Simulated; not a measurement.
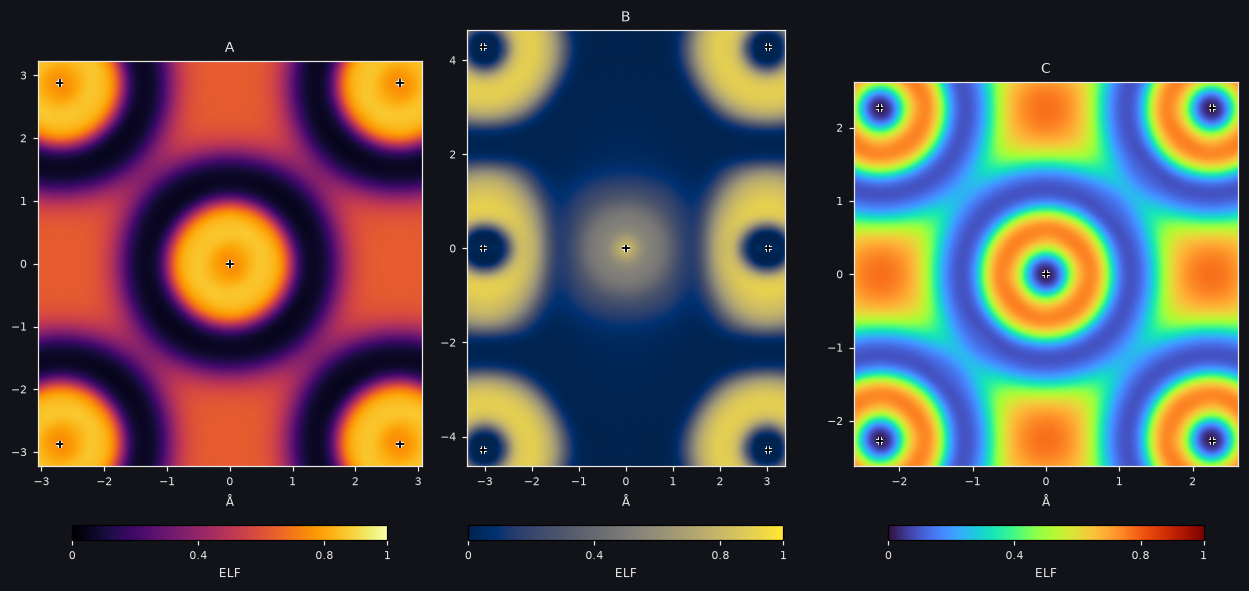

The ELF of 3 systems, each on a plane through atoms (crosses mark nuclei in the plane).

All numbers below come from DFT PBEsol, scalar-relativistic, plane waves, PAW.

System 1: Sc, the (010) plane of the conventional cell. Space group Fm-3m; computed without spin polarisation.

```yaml
crystal:
  lattice:
    - [4.54100, 0.00000, 0.00000]
    - [0.00000, 4.54100, 0.00000]
    - [0.00000, 0.00000, 4.54100]
  atoms:
    - { symbol: Sc, position: [0.00000, 0.00000, 0.00000] }
    - { symbol: Sc, position: [0.50000, 0.50000, 0.00000] }
    - { symbol: Sc, position: [0.50000, 0.00000, 0.50000] }
    - { symbol: Sc, position: [0.00000, 0.50000, 0.50000] }
```

System 2: Ca, the (110) plane of the conventional cell. Space group I4/mmm; changed on purpose from its base cell (strain +0.030 along x and y, -0.030 along z, atoms carried along).

```xyz
2
Lattice="2.8780 -2.8780 0.0000 2.8780 2.8780 0.0000 0.0000 0.0000 5.4207" Properties=species:S:1:pos:R:3 pbc="T T T"
Ca    0.0000    0.0000    0.0000
Ca    2.8780    0.0000    2.7104
```

System 3: CsHgBr₃, the (11̄0) plane of the conventional cell. Space group Pm-3m; changed on purpose from its base cell (strain +0.050 along x and y, +0.050 along z, atoms carried along); computed pressure about −4 GPa in this cell.

```
Cs Hg Br
1.0
     6.05850    0.00000    0.00000
     0.00000    6.05850    0.00000
     0.00000    0.00000    6.05850
Cs Hg Br
1 1 3
Direct
  0.00000 0.00000 0.00000
  0.50000 0.50000 0.50000
  0.00000 0.50000 0.50000
  0.50000 0.00000 0.50000
  0.50000 0.50000 0.00000
```

**Match each panel to its system.**

Panel A is system 2, Ca: the plane holds Ca. Ca–Ca (3.95 Å): the ELF is about 0.35 at the midpoint: no shared electron pair shows on this line. Panel B is system 3, CsHgBr₃: the plane holds Cs, Hg and Br. Hg–Br (3.03 Å): the ELF is about 0.20 at the midpoint. Panel C is system 1, Sc: the plane holds Sc. Sc–Sc (3.21 Å): the ELF is about 0.25 at the midpoint (no localised pair shows between them).

Run times: 3 timed runs behind this (PBEsol single point) took 3.6 to 18 s of wall time each, on one thread of Arm Neoverse V1. Launch command: `dft run input.yaml --threads 1 --pin off --max-ram 2560MiB --backend cpu --events-out ev --progress --plain --runs-dir out`. The hosts were shared, so the times are rough. The program was a development build.
